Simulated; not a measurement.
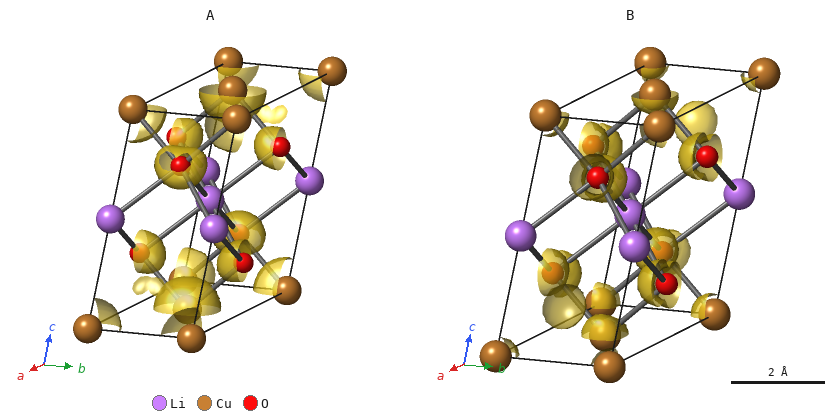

LiCuO2: densities of the states in two energy windows, as isosurfaces (each at a level of its own) in the conventional cell.

Space group C2/m; not relaxed (largest force 0.5 eV/Å); the calculation finds a residual pressure of about 7 GPa at this fixed cell. Effective Hubbard U: 4.0 eV on Cu d. The cell comes from a database of computed structures, not from a measurement.

The calculation used DFT PBE+U, scalar-relativistic, plane waves, PAW.

The plotted fields are those of the smooth pseudo-waves, so they aren't physical inside the PAW spheres.

> Match the panels to the energy ranges (zero at the valence-band maximum): −7.0 to −4.6 eV and −0.6 to 0.0 eV.

Panel A: −7.0 to −4.6 eV, the lower third of the upper valence band, mainly Cu 3d (60 %) and O 2p (35 %).
Panel B: −0.6 to 0.0 eV, the top of the valence band, mainly O 2p (85 %) and Cu 3d (15 %).
The characters are Löwdin shares on a minimal set of atomic orbitals.

Cost: of two timed runs behind this (inputs of 4 atoms), the shorter took 44 s of wall time and the longer 1.8 min, on one thread of Arm Neoverse N1. The hosts were shared, so the times are rough. The program was a development build.
